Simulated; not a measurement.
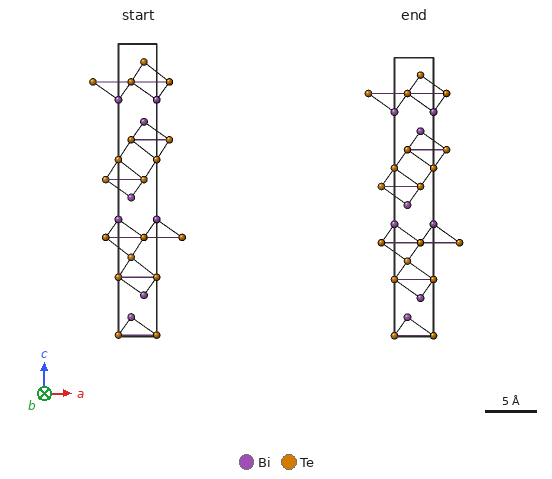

The structure of a crystal of Bi2Te3 (set up in R3m) before (left) and after (right) a relaxation, at one scale.

The picture is a polyhedral view of the conventional cell (3 times the calculation's cell), seen along the b axis. Lengths and directions refer to the drawn axes.

Theory: DFT PBEsol, scalar-relativistic, plane waves, PAW. Settings: plane-wave cutoff 420 eV; k-point mesh 12 × 12 × 12; occupations gaussian; smearing width 0.1 eV; no spin polarisation; cell and atoms relaxed; force threshold 0.005 eV/Å; at most 80 steps.

### Summarise the run.

The largest moves relative to the cell, 0.086 Å, are those of Bi atoms. By element the largest moves are Bi 0.086 Å, Te 0.058 Å. The volume changes by −0.6 %, with a = b 4.390 → 4.484 Å (+2.1 %), c 29.119 → 27.731 Å (−4.8 %). Near-neighbour distances that change, for instance: Bi–Te 3.099 → 3.177 Å, Te–Te 3.216 → 3.168 Å. Bond angles that change, for instance: Te–Te–Te 86.1° → 90.1°, Te–Te–Te 93.9° → 89.9°, Bi–Te–Te 177.1° → 179.8°. The space group, which depends on the tolerance, stays R-3m (No. 166). After 9 accepted moves (13 points after the start) the energy has fallen by 9.5 meV per cell of the calculation. Largest force component: 0.083 eV/Å at the start, 0.0027 eV/Å at the end. Pressure: −0.05 GPa at the start and 0.00 GPa at the end. The line search rejected the trial steps at points 2, 8, 11 of the run, counted from 0. At 1 point the geometry stayed and the basis and grid were re-selected for the new cell (energy shift of 0.1 meV per cell of the calculation at most each time).
